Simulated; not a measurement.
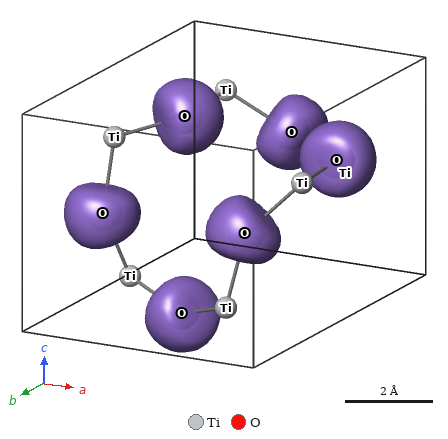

The picture shows: TiO2. Isosurface of the ELF at 0.75 (purple), seen at an oblique angle. Only the valence region is drawn (cores and ρ < 0.01 e/Å³ removed). Sticks mark near contacts.

Space group P1; changed on purpose from its base cell (atom 4 (O) moved +0.040 A along Cartesian [1 1 0]); not relaxed (largest force 0.4 eV/Å); computed without spin polarisation.

The calculation used DFT r2SCAN, scalar-relativistic, plane waves, PAW.

### What do the ELF domains correspond to?

The surface consists of six regions wrapped around O (the valence shell of each), counted in one cell of 9 atoms. Any copies at cell faces, edges or corners count once.

Values along some short contacts:
Ti–O (1.79 Å): the ELF peaks at about 0.80 in the valence shell of O, 0.6 Å from its nucleus, and is about 0.25 at the midpoint: no localised pair shows between them.

The r2SCAN single point behind this (9 atoms in its input) took 2.1 min on 2 threads of Arm Neoverse N1, with a peak memory of 0.99 GiB. The host was shared, and the program was a development build.
